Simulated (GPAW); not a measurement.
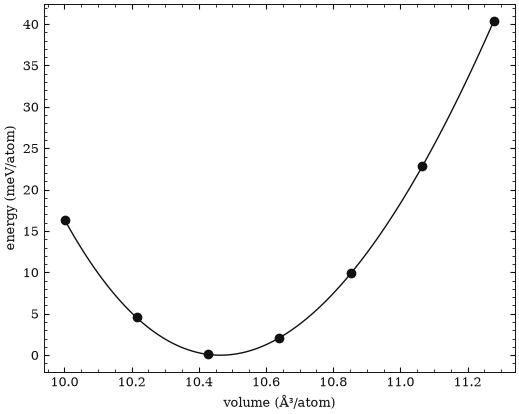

The plot gives the computed energy against volume.

How it was computed, with GPAW 26.7.0: PAW DFT in plane waves, on a grid or in atomic orbitals, collinear spins; energies at scaled volumes of the given cell, shape and fractions fixed, counted from the fit's minimum, third-order Birch-Murnaghan fit. Level: PBEsol, collinear spin.

Question: For which of these solids was it computed?
A. CrN, P-6m2 (No. 187)
B. MnO₂, P4_2/mnm (No. 136)
C. Co, P6_3/mmc (No. 194)

Answer: C, Co: energy from 0.14 meV/atom to 40.37 meV/atom, V0 10.46 Å³/atom, B0 235 GPa. The others give: MnO₂, energy from 0.01 meV/atom to 30.61 meV/atom, V0 9.268 Å³/atom, B0 248 GPa; CrN, energy from 0.23 meV/atom to 36.94 meV/atom, V0 7.932 Å³/atom, B0 394 GPa.

For Co, limits of the calculation: the atomic fractions, and in a volume scan the shape, are frozen while scaling, which makes layered, chain and framework solids too stiff.

For CrN, limits of the calculation: the atomic fractions, and in a volume scan the shape, are frozen while scaling, which makes layered, chain and framework solids too stiff.

For MnO₂, limits of the calculation: the atomic fractions, and in a volume scan the shape, are frozen while scaling, which makes layered, chain and framework solids too stiff.

Time and hardware: 3 timed runs behind this (PBEsol equation of state; inputs of 2 to 6 atoms) took 74 s to 10 min of wall time each, on 1 to 4 threads or MPI ranks of Arm Neoverse V2 or Intel Xeon 6975P-C (Granite Rapids). The hosts were shared, so the times are rough.
